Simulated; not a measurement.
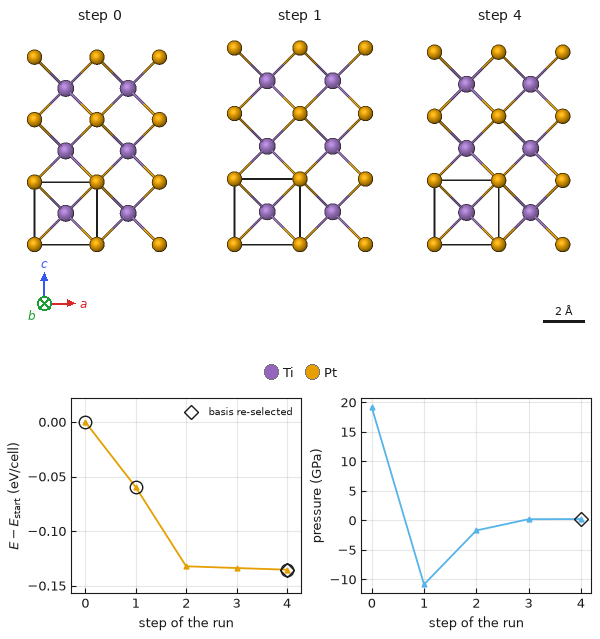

Frames of a relaxation of solid TiPt (a generated structure, set up in Pm-3m) (coarse preliminary run), marked on the history of the run. Style: ball-and-stick. Shown: the cell of the calculation, repeated 2 × 1 × 3 with one cell outlined, along the b axis.

Case: Ni → Pt on all its sites, cell and atoms relaxed.

These are results of DFT r2SCAN, scalar-relativistic, plane waves, PAW, not measurements. (plane-wave cutoff 500 eV; k-point mesh 6 × 6 × 6; occupations gaussian; smearing width 0.1 eV; no spin polarisation; cell and atoms relaxed; force threshold 0.05 eV/Å; at most 60 steps)

**What happens along the run?**

The energy falls by 0.135 eV per cell of the calculation in 3 accepted moves (4 points after the start). All forces vanish by symmetry, so only the cell relaxes. Pressure: 19.19 GPa at the start and 0.24 GPa at the end. At 1 point the geometry stayed and the basis and grid were re-selected for the new cell (energy shift of 1.5 meV per cell of the calculation at most each time). No atom moves by more than 0.005 Å relative to the cell. The volume changes by +8.2 %, with a = b = c 3.074 → 3.157 Å (+2.7 %). Among the contacts that change: Ti–Ti 3.074 → 3.157 Å, Pt–Ti 2.662 → 2.734 Å. The space group stays Pm-3m (No. 221). From step 0 to 1: volume +15.3 %, energy −59.6 meV per cell of the calculation. From step 1 to 4: volume −6.2 %, energy −75.7 meV per cell of the calculation.

```tsv
step	E − E(0), meV/atom	pressure, GPa	volume, Å³/atom	note
0	0.00	19.19	14.529	
1	-29.82	-10.85	16.760	
2	-66.07	-1.70	15.879	
3	-66.88	0.21	15.726	
4	-67.64	0.24	15.726	same geometry, new basis
```

Cost: the r2SCAN cell relaxation behind this (2 atoms in its input) needed 9.3 s (wall time) on one thread of Intel Xeon Platinum 8488C (Sapphire Rapids), with a peak memory of 0.44 GiB. Command: `dft run input.yaml --threads 1 --pin off --max-ram 2560MiB --backend cpu --events-out ev --progress --plain --runs-dir out`. The host was shared with other jobs. The program was a development build.
